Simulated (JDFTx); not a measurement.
# Energy of NbB2 along an even scaling of the cell

System: NbB2 (P6/mmm, 3 atoms in the cell).
Method: Kohn-Sham DFT of a periodic cell, PBEsol, PseudoDojo-SR-PBEsol-0.4.1-standard, no spin polarisation (JDFTx 1.7.0 (patched build)).

The 7 runs differ only in the geometry, by an even scaling of the cell at fixed fractional positions. The structure derives from an entry of the Crystallography Open Database.

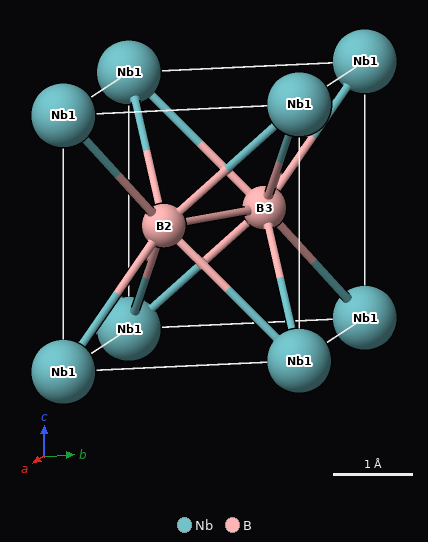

Figure 1. The structure of run 4 (ball-and-stick view of the cell of the calculation, seen slightly off an axis; atoms are numbered from 1 in the order of the input). An atom can appear more than once, as a periodic image.

**Input of run 4**
```
lattice \
    5.8316948206    -2.9158474103     0.0000000000 \
    0.0000000000     5.0503958618     0.0000000000 \
    0.0000000000     0.0000000000     6.2474345680
coords-type Lattice
ion Nb     0.0000000000     0.0000000000     0.0000000000 1
ion B      0.6666666667     0.3333333333     0.5000000000 1
ion B      0.3333333333     0.6666666667     0.5000000000 1

ion-species pseudo/Nb.upf
ion-species pseudo/B.upf
elec-cutoff 41 328
elec-ex-corr gga-PBEsol
kpoint-folding 10 10 8
elec-smearing Fermi 0.0018374661
elec-n-bands 15
electronic-SCF nIterations 100 energyDiffThreshold 1e-09
electronic-minimize nIterations 30 energyDiffThreshold 1e-7
forces-output-coords Cartesian

dump-name run.$VAR
dump End Ecomponents EigStats BandEigs Kpoints Forces Stress
```

Command:
```bash
jdftx -c 1 -i NbB2.in -o NbB2.out
```

Run 3 differs from it as follows:
```diff
-    5.8316948206    -2.9158474103     0.0000000000 \
-    0.0000000000     5.0503958618     0.0000000000 \
-    0.0000000000     0.0000000000     6.2474345680
+    5.7925547498    -2.8962773750     0.0000000000 \
+    0.0000000000     5.0164995663     0.0000000000 \
+    0.0000000000     0.0000000000     6.2055042136
```

**Results, with one run withheld**

```csv
run,volume per atom (Å³),"free energy per atom, from the lowest run given (meV)",pressure (GPa)
1,8.543,38.01,22.34
2,8.725,17.14,14.50
3,8.907,?,?
4,9.089,0.00,0.97
5,9.271,2.21,−4.85
6,9.452,10.70,−10.12
7,9.634,24.89,−14.89
```

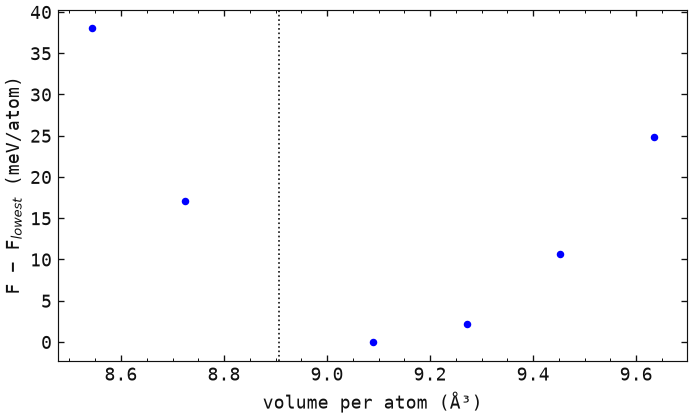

Figure 2. Free energy per atom of the runs given; the dotted line marks run 3.

Fit the runs given and predict run 3.

A cubic polynomial in V^(−2/3) (the Birch–Murnaghan form), fitted to the 6 runs given, misses them by at most 0.02 meV per atom. With x = V^(−2/3) − 0.22933 Å⁻², it reads F = −0.074846 + 166.84 x + 3.6774e+05 x² − 63165 x³ (meV per atom). At run 3 it gives 4.73 meV per atom, and the run itself gives 4.73. The slope of the fit gives a pressure −dF/dV of 7.43 GPa there, and the run prints 7.40 GPa. The fit has its minimum at 9.119 Å³ per atom, where V d²F/dV² gives 301 GPa. Cell shape and fractional positions are held, so this is the stiffness under even scaling; the relaxed bulk modulus wasn't computed.

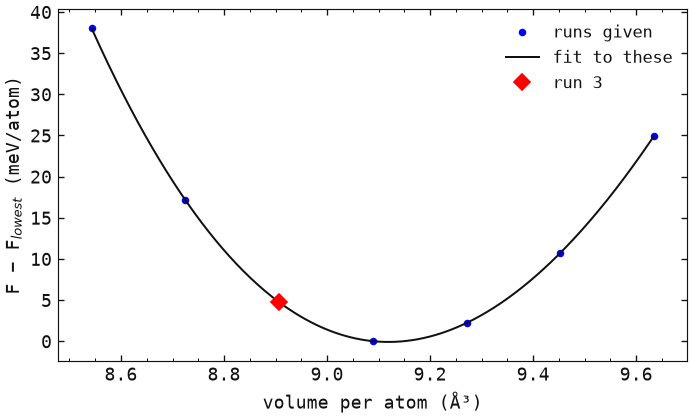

Figure 3. The fit and the withheld run.

**Some lines of the output (run 3)**
```
[...]
unit cell volume = 180.322
     Etot =      -63.2488654564900514
        F =      -63.2492266085598800
	HOMO-LUMO gap: +0.002413
	Optical gap  : +0.004984 at state 3 ( [ +0.000000 +0.000000 +0.375000 ] spin 0 )
```

Run times: 7 timed runs behind this (PBEsol equation of state; inputs of 3 atoms) took 48 to 60 s of wall time each (median 52 s), on one thread of Intel Xeon 6975P-C (Granite Rapids). The hosts were shared with other jobs.
